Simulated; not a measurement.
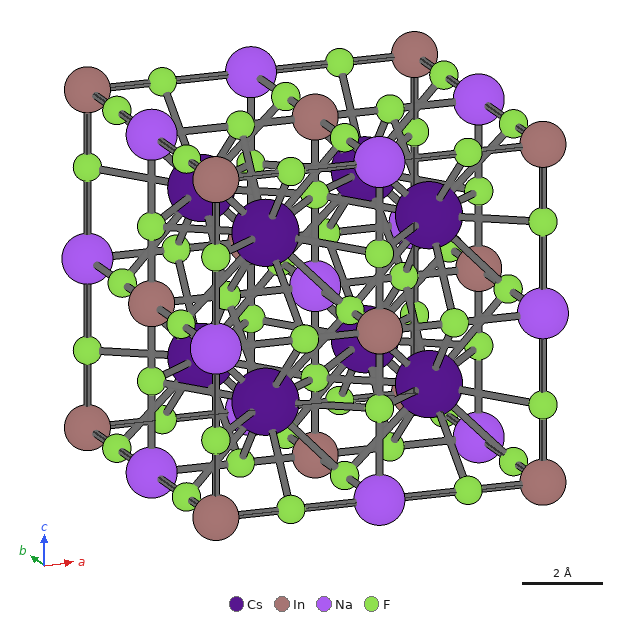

Drawn in the ball-and-stick manner and seen slightly off an axis. Atoms at the boundary of the conventional unit cell (the box) are drawn once for each face, edge or corner they touch. Cell: a = 8.81 Å, b = 8.81 Å, c = 8.81 Å, α = 90.00°, β = 90.00°, γ = 90.00°.

What is drawn is a structure as deposited in the Crystallography Open Database, scaled to 96.8 % of the listed volume; it hasn't been relaxed. It went into a calculation with the program.

In words:

Chemical formula Cs$_{2}$NaInF$_{6}$. Space group: Fm-3m (No. 225). Lattice: face-centred cubic. Structure type: double perovskite (elpasolite, K₂NaAlF₆ type). With Z = 4, the cell contains 8 Cs, 4 Na, 4 In, 24 F. The Cs atoms are each bonded to twelve F in a cuboctahedral arrangement at about 3.1 Å. Each In atom has six F in an octahedral arrangement at about 2.0 Å around it. Na is linked to six F in an octahedral arrangement at about 2.4 Å. F is coordinated by four Cs, one In and one Na in a distorted octahedral arrangement (about 3.1 Å to Cs, 2.0 Å to In, 2.4 Å to Na). With all bonds counted the structure is a three-dimensional framework. Leaving out the bonds to Cs and Na, what remains is separate InF6 groups.

Setup: DFT, PAW plane waves, r2SCAN; plane-wave cutoff 500 eV, k-points about 0.25 Å⁻¹ apart, Fermi-Dirac smearing of 0.058 eV, no spin polarisation.

Is it conducting or gapped at this level?

An insulator at this level, with a gap of 7.03 eV on the k-mesh.

What are the atomic charges by Bader's partition?

Cs +0.91 e; Na +0.91 e; In +2.19 e; F -0.82 e.

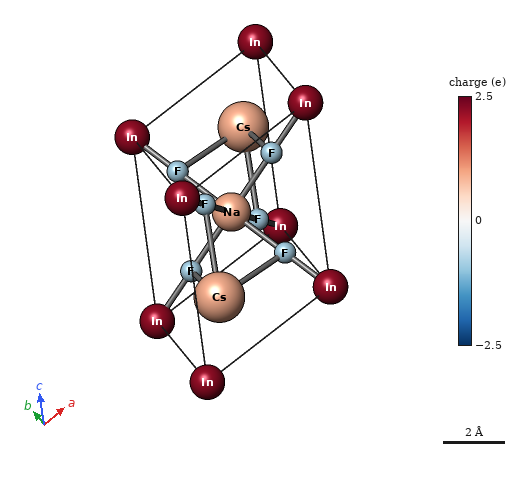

The atoms coloured by those charges. The run's cell of 10 atoms is drawn, so axes and origin can differ from the first picture.

Do the forces and the stress vanish for this geometry?

No. The largest force is 1.35 eV/Å, on F. The pressure is 5.0 GPa, so the cell would expand.

The run behind this (10 atoms in its input) took 67 s on one thread (processor not recorded). The program was a development build.
